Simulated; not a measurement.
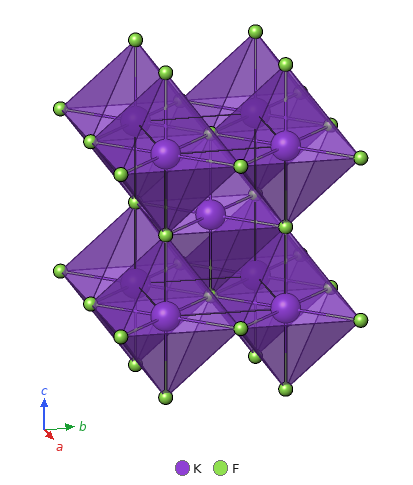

This polyhedral model is shown slightly off an axis. The edges of the conventional unit cell are marked. Some neighbours outside the box are added.

KF, space group I4/mmm (No. 139), a = 3.899 Å, b = 3.899 Å, c = 5.318 Å, α = 90.00°, β = 90.00°, γ = 90.00°. Origin of the cell: a structure based on an entry of the Crystallography Open Database. The cell was then strained or its atoms displaced on purpose. A calculation with the program used it as input.

This one geometry was computed with an electronic-structure code (DFT, plane waves, PAW) at three levels of theory: r2SCAN, PBE and HSE06. It was relaxed with r2SCAN and then strained.

### Which level gives the highest pressure at this volume, and what does that say about its equilibrium volume?

Highest: PBE (-0.3 GPa), which points to the largest equilibrium volume. Lowest, with the smallest volume: r2SCAN (-2.0 GPa). Levels within 0.5 GPa of each other can't be told apart.

### How does the band gap change with the level of theory?

PBE: a gap of 5.85 eV, direct; r2SCAN: a gap of 6.49 eV, direct; HSE06: a gap of 7.83 eV, direct.

### Collect the results in a table.

| level | cutoff (eV) | k-mesh of the run's cell | gap (eV) | pressure (GPa) |
| --- | --- | --- | --- | --- |
| r2SCAN | 500 | 8×8×8 | 6.49 | -2.0 |
| PBE | 420 | 8×8×8 | 5.85 | -0.3 |
| HSE06 | 420 | 6×6×6 | 7.83 | -1.1 |

Gaps are taken on the k-mesh, the band path or extra points of each run.

Wall time of the runs with 2 atoms in the input: PBE single point, 1.7 s; r2SCAN single point, 3.1 s; HSE06 single point, 25 s. They ran on 4 threads of Arm Neoverse V1. Launch command: `dft run input.yaml --threads 4 --pin off --max-ram 4608MiB --backend cpu --events-out ev --progress --plain --runs-dir out`. The times give a sense of scale, and aren't a controlled comparison. The hosts were shared with other jobs. The program was a development build.
